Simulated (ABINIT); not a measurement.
Input

```
# Datasets: ground state, then fixed potential
ndtset 2

# Pseudopotentials
pp_dirpath "./"
pseudos "Ge.GGA_PBE-JTH.xml, S.GGA_PBE-JTH.xml"

# Structure
acell 19.8062195122 6.8899414504 8.1239326098
rprim
     1.0000000000     0.0000000000     0.0000000000
     0.0000000000     1.0000000000     0.0000000000
     0.0000000000     0.0000000000     1.0000000000
ntypat 2
znucl 32 16
natom 8
typat 1 1 1 1 2 2 2 2
xred
     0.8779000000     0.7500000000     0.8723000000
     0.6221000000     0.2500000000     0.3723000000
     0.3779000000     0.7500000000     0.6277000000
     0.1221000000     0.2500000000     0.1277000000
     0.1505000000     0.7500000000     0.4977000000
     0.3495000000     0.2500000000     0.9977000000
     0.6505000000     0.7500000000     0.0023000000
     0.8495000000     0.2500000000     0.5023000000
chkprim 0
chksymtnons 0
tolsym 1.0e-6

# Plane-wave basis
ecut 26.0
pawecutdg 48.0

# Exchange and correlation
ixc -497498
usekden 1
pawxcdev 0

# Bands and occupations
occopt 3
tsmear 0.00183747

# SCF cycle
nstep 100

# Output
iomode 3
prtwf 0
prteig 0
prtebands 0
enunit 1
prtden1 1
prtkden1 1
prtvha1 1
prtvclmb1 1
prtpot1 1

# Dataset 1
kptopt1 1
ngkpt1 2 4 3
nshiftk1 1
shiftk1 0.0 0.0 0.0
nband1 48
tolvrs1 1.0e-7

# Dataset 2: bands along G-X-S-Y-G-Z-U-R-T-Z
iscf2 -2
getden2 1
getkden2 1
nband2 54
nbdbuf2 4
tolwfr2 1.0e-11
kptopt2 -9
ndivsm2 5
prteig2 1
kptbounds2
     0.0000000000     0.0000000000     0.0000000000
     0.0000000000     0.5000000000     0.0000000000
     0.0000000000     0.5000000000     0.5000000000
     0.0000000000     0.0000000000     0.5000000000
     0.0000000000     0.0000000000     0.0000000000
     0.5000000000     0.0000000000     0.0000000000
     0.5000000000     0.5000000000     0.0000000000
     0.5000000000     0.5000000000     0.5000000000
     0.5000000000     0.0000000000     0.5000000000
     0.5000000000     0.0000000000     0.0000000000
```

Command:

```sh
mpirun --bind-to none -np 4 abinit run.abi > log 2>&1
```

Below, planes, directions and counts refer to the conventional cell (a = 10.48 Å, b = 3.65 Å, c = 4.30 Å, α = 90.00°, β = 90.00°, γ = 90.00°).

Space group Pnma.

Computed with Kohn-Sham DFT of a periodic cell, r2SCAN, JTH PAW PBE v2.0 in ABINIT 10.8.3.

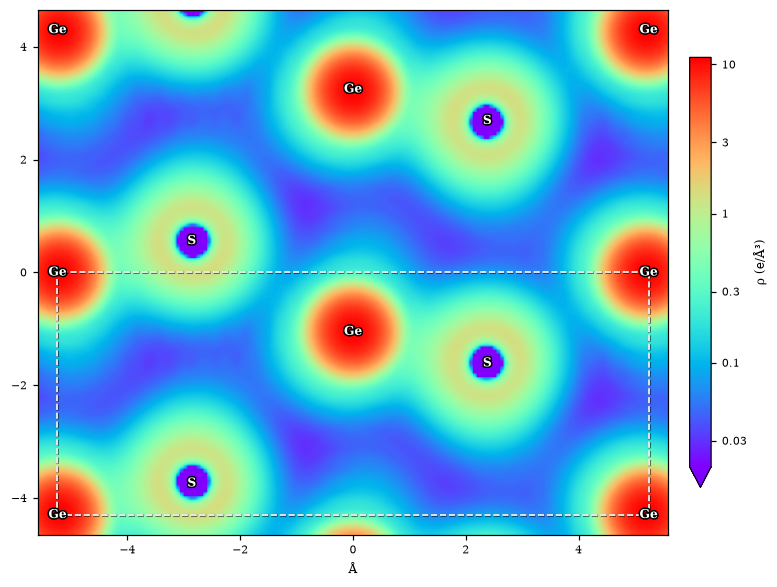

GeS. Valence electron density on the (010) plane of the conventional cell.

Core electrons are frozen (PAW), and the valence fields are smoothed inside the atomic spheres.

**Interpret the plot.**

- The plane passes through Ge and S nuclei.
- Ge–S (2.45 Å): ρ at the midpoint is about 0.5 e/Å³.
- Between the atoms the lowest density in this plane is 0.03 e/Å³.

**Metal or insulator at this level of theory?**

It is gapped, with a Kohn–Sham gap of 1.3 eV on the k-point mesh (the band edges may lie off the mesh, which would make the gap smaller).

The r2SCAN band structure behind this (8 atoms in its input) took 16 min on 4 MPI ranks of Arm Neoverse V2. The host was shared with other jobs, which can slow a run.
